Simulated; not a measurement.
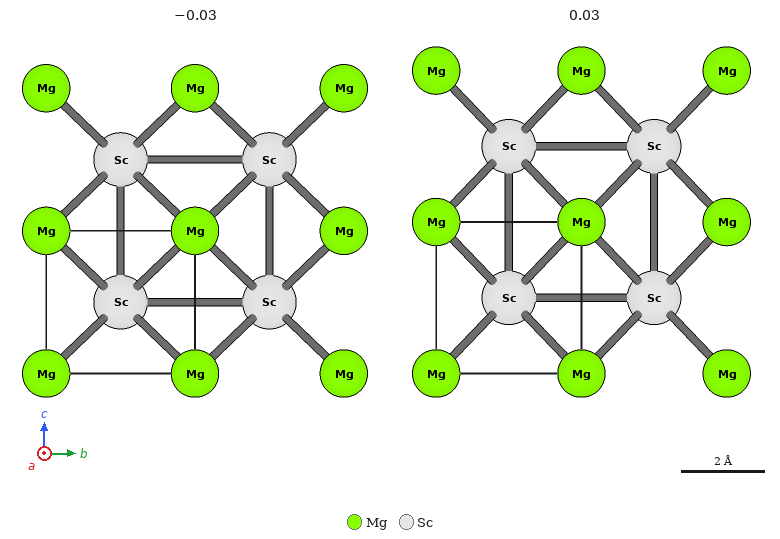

Crystalline MgSc (set up in Pm-3m), under uniaxial strain along c (a, b relaxed, atoms fixed by symmetry), with energies (extrapolated to zero smearing) counted from the relaxed crystal, which is the row at zero. The picture shows the first and the last member. The picture is a ball-and-stick view of the cell of the calculation, repeated 1 × 2 × 2 with one cell outlined, seen along the a axis.

Computed with an electronic-structure code: DFT PBEsol, scalar-relativistic, plane waves, PAW. Set-up: plane-wave cutoff 420 eV; k-point mesh 12 × 12 × 12; occupations gaussian; smearing width 0.1 eV; no spin polarisation; force threshold 0.008 eV/Å.

| strain | energy (meV/atom) | a (Å) | c (Å) |
| --- | --- | --- | --- |
| −0.03 | 2.18 | 3.605 | 3.456 |
| −0.02 | 0.89 | 3.591 | 3.492 |
| −0.01 | ? | ? | ? |
| 0.0 | 0.00 | 3.563 | 3.563 |
| 0.01 | 0.17 | 3.549 | 3.599 |
| 0.02 | 0.61 | 3.534 | 3.634 |
| 0.03 | 1.31 | 3.520 | 3.670 |

One row is withheld. What does the calculation give there?

A parabola through three neighbouring rows (−0.03, −0.02, 0.0) gives, with Lagrange weights, (−0.3333)(2.18) + (1.0000)(0.89) + (0.3333)(0.00) = 0.16 meV/atom. The calculation gives 0.20 meV/atom (a = 3.577 Å, c = 3.527 Å). The estimate is 0.04 meV/atom too low. From the first member to the last: Sc–Sc 3.456 → 3.670 Å, Sc–Sc 3.605 → 3.520 Å, Mg–Sc 3.080 → 3.092 Å.

The whole series:

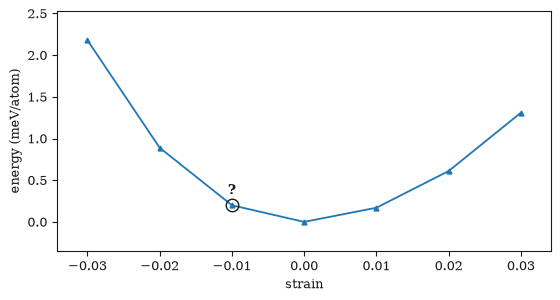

Wall-clock times with 2 atoms in the input, where recorded: PBEsol single point, 4.1 s; PBEsol cell relaxation (6 runs), 19 to 21 s each. They ran on one thread (processor not recorded). Each time covers all that its run computed. The program was a development build.
